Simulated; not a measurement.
## Single-point calculation of SiC (part 2 of 2)

SiC (slab, 24 atoms in the cell); DFT PBE+D3(BJ), scalar-relativistic, plane waves, PAW, no spin polarisation; cutoff 420 eV, 3×3×1 k-mesh, Gaussian smearing of 0.05 eV. The structure derives from an entry of the Crystallography Open Database. It belongs to a series of runs on one base structure; here: the slab at its places in the relaxed adsorbed structure.

Geometry of the input (Å; fractional positions):
```
6.1500  0.0000  0.0000
-3.0750  5.3261  0.0000
0.0000  0.0000  23.6491
C  0.5000  0.0000  0.3383
C  0.5000  0.5000  0.3383
C  0.0000  0.0000  0.3383
C  -0.0000  0.5000  0.3383
Si 0.1667  0.8333  0.3648
Si 0.1667  0.3333  0.3648
Si 0.6667  0.8333  0.3648
Si 0.6667  0.3333  0.3648
C  0.6667  0.8333  0.4444
C  0.6667  0.3333  0.4444
C  0.1667  0.8333  0.4444
C  0.1667  0.3333  0.4444
Si 0.3344  0.6671  0.4689
Si 0.3344  0.1673  0.4689
Si 0.8344  0.6672  0.4705
Si 0.8320  0.1660  0.4684
C  0.8453  0.6728  0.5590
C  0.8316  0.1659  0.5476
C  0.3327  0.6663  0.5517
C  0.3328  0.1666  0.5518
Si 0.5039  0.5021  0.5655
Si 0.5009  0.0005  0.5736
Si 0.0011  0.4860  0.5797
Si 0.0011  0.0153  0.5797
```

```
SCF converged after 21 iterations
Free energy (F): -10635.381987 eV
Harris-Foulkes:  -10635.381987 eV  (|F-HF|=2.49e-8)
Internal energy: -10635.369442 eV  (E = F + TS)
E sigma→0 (E₀):  -10635.375715 eV
Entropy (-TS):   -0.012545 eV (-0.523 meV/atom)
Fermi energy:    -0.421917 eV
Dipole field:    D = 0.098973 V/Å  (p = 0.423695 e·Å, saw-weighted, corrected)
Work function:   Φ+ = 4.3425 eV   Φ− = 6.6832 eV
Levels:          The Fermi level and band energies are counted from a zero that moves with the ramp; work functions are not
--- Per-component energies (eV) ---
  E_band       = -659.666991
  E_kinetic    = 1594.961502
  E_local      = -48830.997770  (includes V_loc(G=0)·N_el)
  E_nonlocal   = 628.400059
  E_hartree    = 23673.193140
  E_xc         = -1251.612929
  E_vxc        = -1292.528779  (∫ρ·V_xc dr)
  E_paw        = -7341.626615  (= ΣΔE_a)
  E_vpaw       = -106.316636  (= ΣTr[D̂ρ^β])
  E_aug_tail   = 0.000153  (compensation charges beyond the density's cutoff)
  E_efield     = 0.020967  (sawtooth field / dipole correction)
  E_vefield    = 0.421446  (∫n·V_field dr)
  E_ewald      = 20897.820824
  E_disp       = -5.528773  (pairwise vdW)
  E_smearing   = -0.012545  (= −TS)
  E_closure    = 0.000000  (closes the sum)
  Σ components = -10635.381987   (vs F -10635.381987, Δ=0.00e0)
--- Forces (eV/Å), atoms counted from 1 ---
  atom   1  C     -0.06608194    -0.03806877     2.20149357
  atom   2  C     -0.08148142    -0.04669207     2.10957586
  atom   3  C      0.13427459    -0.02841346     2.23117776
  atom   4  C      0.04262908     0.13084155     2.23119009
  atom   5  Si    -0.00192051    -0.00087591    -3.09026807
  atom   6  Si    -0.02159494    -0.01263579    -3.31046281
  atom   7  Si    -0.00738284     0.04745942    -3.25499753
  atom   8  Si     0.03720792    -0.03033239    -3.25480648
  atom   9  C      0.28780037    -0.09658612     0.93739359
  atom  10  C      0.05764471     0.29713046     0.93761580
  atom  11  C     -0.07408777    -0.04006219     1.28140665
  atom  12  C     -0.11087189    -0.06377410     0.83428402
  atom  13  Si    -0.19330246    -0.04077749    -0.02869374
  atom  14  Si    -0.13015300    -0.14793976    -0.03391990
  atom  15  Si     0.00350328     0.00317536     0.19311198
  atom  16  Si     0.10699158     0.06134164    -0.31580943
  atom  17  C     -0.25832184    -0.14863871    -0.46335792
  atom  18  C     -0.28057280    -0.16193728     0.59661439
  atom  19  C     -0.00338749    -0.05818936     0.30289422
  atom  20  C     -0.05195969     0.02516281     0.30311964
  atom  21  Si     0.26653123     0.15364239    -0.23119364
  atom  22  Si     0.23552747     0.13527375    -0.18433804
  atom  23  Si    -0.14107749     0.37059543     0.00381675
  atom  24  Si     0.25007829    -0.30970353     0.00440122
  max |Σ_I F_I| component: 2.48e-4 eV/Å
--- Band table (eV; the first three rows and the last of 5) ---
  k-point 0: bands = ["-16.7085", "-15.3066", "-13.5653", "-13.5115", "-13.3076", "-13.1664", "-12.7901", "-12.7562", "-12.7346", "-10.7586", "-10.7384", "-10.7130", "-10.0187", "-9.8503", "-9.7211", "-8.9922", "-8.9265", "-8.9173", "-8.6011", "-7.6671", "-7.6664", "-7.6542", "-5.3932", "-5.2948", "-5.2017", "-5.0241", "-4.7600", "-4.7091", "-4.6290", "-4.2744", "-4.2628", "-4.1867", "-3.7528", "-3.7239", "-3.7116", "-2.8506", "-2.8481", "-2.2136", "-2.2073", "-1.8909", "-1.8808", "-1.8784", "-1.4757", "-0.7680", "-0.6555", "-0.5790", "-0.4734", "-0.4539", "-0.4119", "-0.3589", "-0.3564", "0.1606", "1.1708", "1.2117", "1.2942", "2.5289", "2.6462", "2.6599", "3.4670", "3.6001", "3.7162", "3.7169", "3.9343", "4.6369", "4.8594", "4.9418", "5.0002", "5.1582", "5.6383", "5.6687", "5.7476", "5.7895"]
  k-point 1: bands = ["-16.2383", "-14.9151", "-14.8366", "-13.7806", "-13.6790", "-13.5767", "-12.7418", "-12.7300", "-12.6997", "-11.4987", "-10.6744", "-10.6412", "-9.2744", "-9.1856", "-8.6040", "-8.5398", "-8.4414", "-8.1868", "-7.6730", "-6.9971", "-6.9776", "-6.4186", "-6.1740", "-6.1310", "-5.4748", "-5.3320", "-5.2919", "-5.2371", "-5.1552", "-5.0078", "-4.5333", "-4.3468", "-4.0415", "-3.9429", "-3.9228", "-3.8308", "-3.4834", "-3.3861", "-3.0400", "-3.0231", "-2.6506", "-2.1728", "-1.5679", "-1.0435", "-0.8171", "-0.8021", "-0.6120", "-0.5472", "-0.2868", "-0.1580", "-0.0678", "0.4867", "1.6723", "2.4723", "2.6332", "3.1445", "3.4335", "3.7768", "3.8878", "4.1617", "4.2212", "4.4267", "4.5635", "4.6835", "4.8631", "5.2284", "5.4126", "5.4560", "5.6875", "5.8612", "5.9723", "6.1428"]
  k-point 2: bands = ["-16.2432", "-14.9337", "-14.7964", "-13.7902", "-13.6809", "-13.5860", "-12.7535", "-12.7325", "-12.6820", "-11.4993", "-10.6596", "-10.6543", "-9.3652", "-9.0919", "-8.6191", "-8.5041", "-8.4744", "-8.1978", "-7.6583", "-6.9917", "-6.9911", "-6.4274", "-6.1338", "-6.1099", "-5.4798", "-5.3280", "-5.2785", "-5.2491", "-5.0713", "-5.0674", "-4.5484", "-4.4220", "-4.0574", "-3.9639", "-3.8839", "-3.8149", "-3.5529", "-3.3216", "-3.0291", "-3.0276", "-2.6473", "-2.1733", "-1.5666", "-1.0386", "-0.8166", "-0.8001", "-0.5746", "-0.5462", "-0.2490", "-0.1731", "-0.1042", "0.4684", "1.6358", "2.3725", "2.6997", "3.1313", "3.4652", "3.7137", "3.9471", "4.0819", "4.2334", "4.4849", "4.6045", "4.7344", "4.8619", "5.2618", "5.2711", "5.4588", "5.7282", "5.8649", "6.0733", "6.0986"]
  k-point 4: bands = ["-16.2382", "-14.9150", "-14.8367", "-13.7805", "-13.6794", "-13.5767", "-12.7416", "-12.7300", "-12.6998", "-11.4987", "-10.6744", "-10.6412", "-9.2744", "-9.1854", "-8.6040", "-8.5394", "-8.4415", "-8.1869", "-7.6733", "-6.9974", "-6.9777", "-6.4184", "-6.1738", "-6.1312", "-5.4749", "-5.3324", "-5.2919", "-5.2369", "-5.1556", "-5.0081", "-4.5335", "-4.3466", "-4.0415", "-3.9426", "-3.9227", "-3.8306", "-3.4833", "-3.3858", "-3.0399", "-3.0231", "-2.6505", "-2.1728", "-1.5678", "-1.0435", "-0.8171", "-0.8021", "-0.6120", "-0.5474", "-0.2869", "-0.1579", "-0.0679", "0.4866", "1.6725", "2.4718", "2.6330", "3.1449", "3.4336", "3.7764", "3.8876", "4.1618", "4.2215", "4.4270", "4.5635", "4.6837", "4.8634", "5.2283", "5.4127", "5.4559", "5.6874", "5.8612", "5.9721", "6.1428"]
```

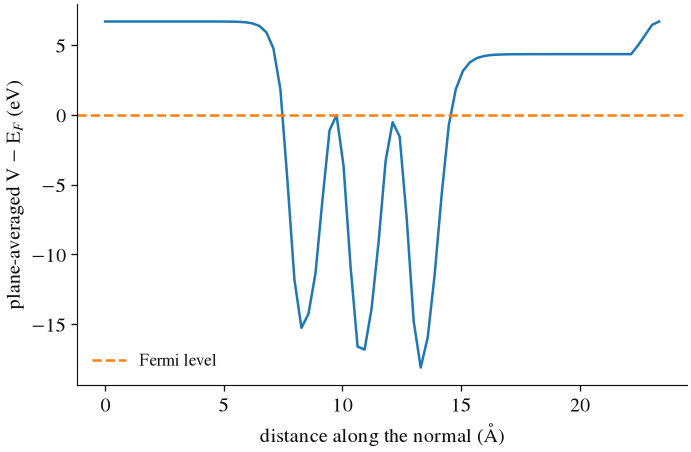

Figure 1. Plane average of the electrostatic potential energy of an electron across the cell, from the Fermi level. The vacuum level lies 4.34 eV above the Fermi level on the upper side and 6.68 eV on the lower.

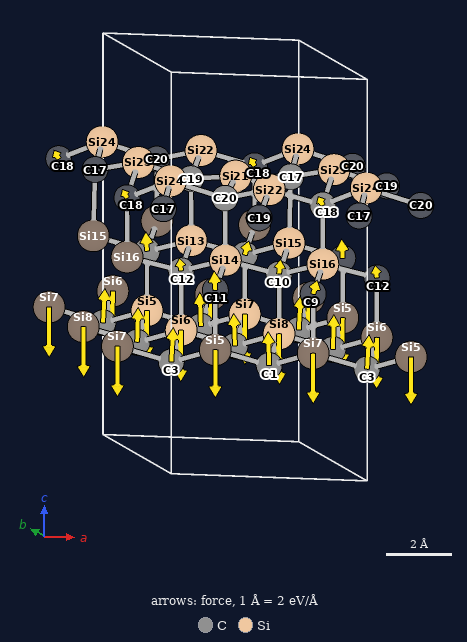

Figure 2. Forces on the atoms as yellow arrows (ball-and-stick view of the cell of the calculation, with the vacuum cut short, seen slightly off an axis; neighbours outside the cell are drawn fainter; atoms are numbered from 1 in the order of the input); the smallest are left out. The largest act on Si6 (3.31 eV/Å); Si7, Si8 (3.26 eV/Å); Si5 (3.09 eV/Å); C3, C4 (2.24 eV/Å), among others. The geometry is not a stationary point of this energy.

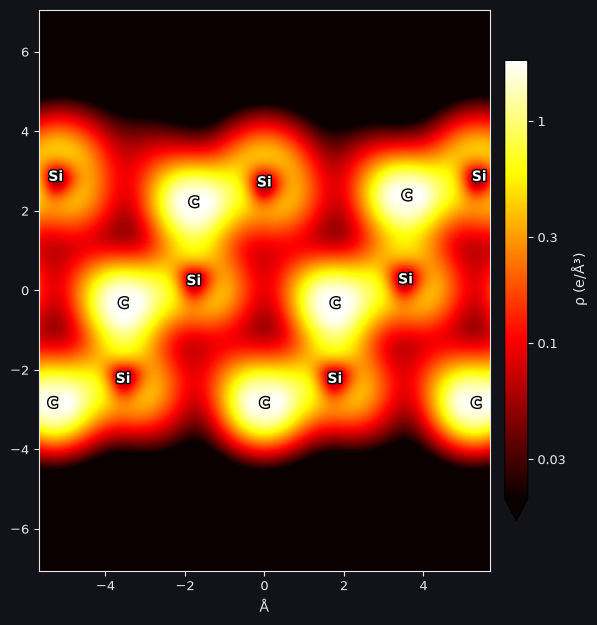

Figure 3. Valence charge density (pseudo) on the (110) plane of the calculation cell, a cut from vacuum to vacuum. Atoms in the plane: C and Si. Si–C (1.88 Å): the density is about 0.89 e/Å³ at the midpoint. Si–C (1.96 Å): the density is about 0.72 e/Å³ at the midpoint. Si–C (2.09 Å): ρ at the midpoint is about 0.58 e/Å³. The density dies away to nearly zero in the vacuum. The plotted fields are those of the smooth pseudo-waves, so they aren't physical inside the PAW spheres.

Timing: the PBE+D3(BJ) single point behind this (24 atoms in its input) took 28 s of wall time on 2 threads of Arm Neoverse V1, with a peak memory of 0.99 GiB. Launch command: `dft run input.yaml --threads 2 --pin off --max-ram 5120MiB --backend cpu --events-out ev --progress --plain --runs-dir out`. The host was shared, so the time is rough. The program was a development build.
